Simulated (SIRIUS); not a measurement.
System: WTe₂, space group P6_3/mmc, 6 atoms in the cell.

```
W Te
1.0
     3.56155    0.00000    0.00000
    -1.78077    3.08439    0.00000
     0.00000    0.00000   14.84723
W Te
2 4
Cartesian
  1.7808 1.0281 11.1354
  0.0000 2.0563 3.7118
  0.0000 2.0563 9.3417
  1.7808 1.0281 5.5056
  1.7808 1.0281 1.9180
  0.0000 2.0563 12.9292
```

SIRIUS 7.12.0; PBEsol, all-electron FP-LAPW, no spin polarisation, no spin-orbit coupling, 9×9×2 k mesh.

What will the band structure look like? The path is Γ–M–K–Γ–A–L–H–A.

The material is gapped. The gap along this path is 0.94 eV and direct: both edges lie at K. At Γ the top valence band lies only 0.08 eV lower. The top valence level at K is a single band, not degenerate (spin aside). The next level lies only 0.16 eV lower. The top valence band spans 1.0 eV and the lowest conduction band 2.0 eV. The direct gaps are 2.27 eV at L, 2.20 eV at M and 1.03 eV at H.

Spin-orbit coupling is left out, which matters for W and Te. LDA, GGA and most meta-GGA functionals understate gaps. The usual form of WTe2 is orthorhombic (Td).

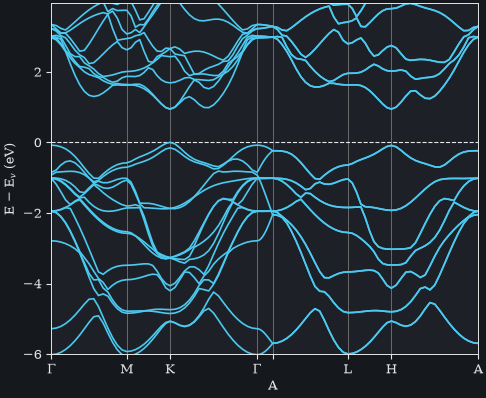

Band structure. Energies are counted from the top of the valence band. The path runs straight from each named point to the next.

Time and hardware: the PBEsol band structure behind this (6 atoms in its input) took 17 min of wall time on one thread of Arm Neoverse V2. The host was shared with other jobs, which can slow a run.
